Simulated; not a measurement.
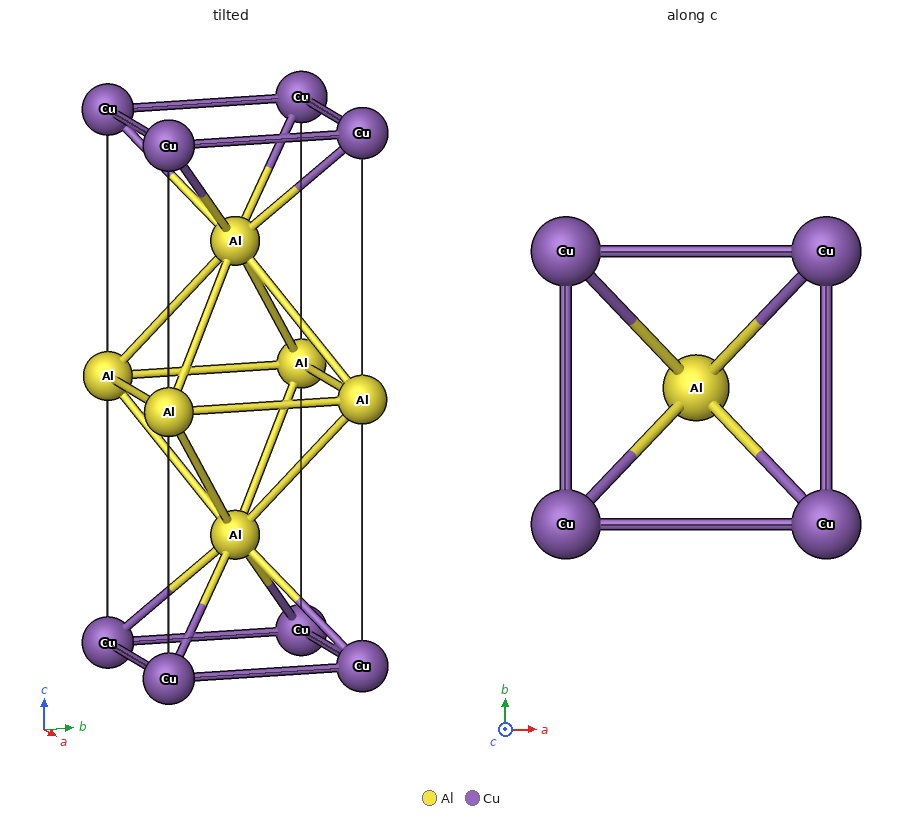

Ball-and-stick representation of a periodic structure, projected slightly off an axis and along the c axis. The edges of the conventional unit cell are marked.

Unit-cell dimensions: a = 2.742 Å, b = 2.873 Å, c = 7.663 Å, α = 90.00°, β = 90.00°, γ = 90.00°.

Bonds shown: Al–Al up to 2.95 Å, Al–Cu up to 2.94 Å, Cu–Cu up to 3.01 Å (cut-off distances).

Q: Find the formula by counting the atoms in the cell.

A: Al$_{3}$Cu. The cell holds 3 Al, 1 Cu, counting shared atoms by their share.

Q: Which space group does it belong to?

A: Pmmm (No. 47), with Al on 1c, Al on 2t and Cu on 1a.

It goes back to a structure listed in the Materials Project. What is shown is the relaxed result from DFT PBE, scalar-relativistic, plane waves, PAW.

Timing: the PBE cell relaxation behind this (8 atoms in its input) took 3.5 min of wall time on one thread of Arm Neoverse V2, with a peak memory of 0.49 GiB. The host was shared with other jobs. The program was a development build.
